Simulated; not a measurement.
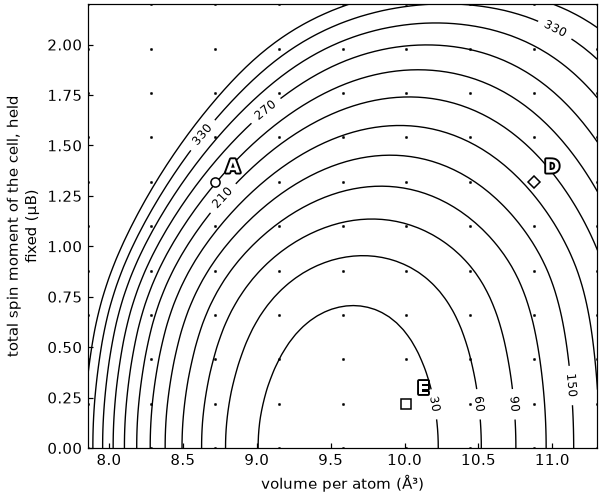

CoN (F-43m, No. 216; 2 atoms in the cell). The energy is mapped over volume and a fixed ferromagnetic moment. The first coordinate is: volume per atom; the second: total spin moment of the cell, held fixed. Nothing is relaxed (shape and fractional coordinates fixed). Grid: 9 × 11 points. Points are written as (first, second). Energies are in meV/atom, from the lowest grid point. The moment is held fixed and parallel; antiferromagnetic orders weren't tried. Method: DFT PBE, scalar-relativistic, plane waves, PAW. Settings: cutoff 520 eV, k-mesh 20×20×20, gaussian smearing 0.15 eV.

Drawn: contour lines labelled in meV/atom (none above 360), dots at the grid points, lettered points. Between grid points the surface is interpolated.

Q: Is A the lowest point of the computed grid?

A: No. A lies 243 meV/atom above the lowest grid point, which is at (9.58 Å³, 0.00 μB).

Q: What kind of point is each of A, D, E: minimum, saddle, maximum or slope?

A: A: on a slope; D: on a slope; E: on a slope. (In these two coordinates alone; a stationary point may lie a little off the grid point.)

Time and hardware: the run behind this (2 atoms in its input) needed 26 min of wall time on 2 threads of Arm Neoverse V1. Command: `dft run input.yaml --threads 2 --pin off --max-ram 4096MiB --backend cpu --events-out ev --progress --plain --runs-dir out`. The host was shared, and the program was a development build.
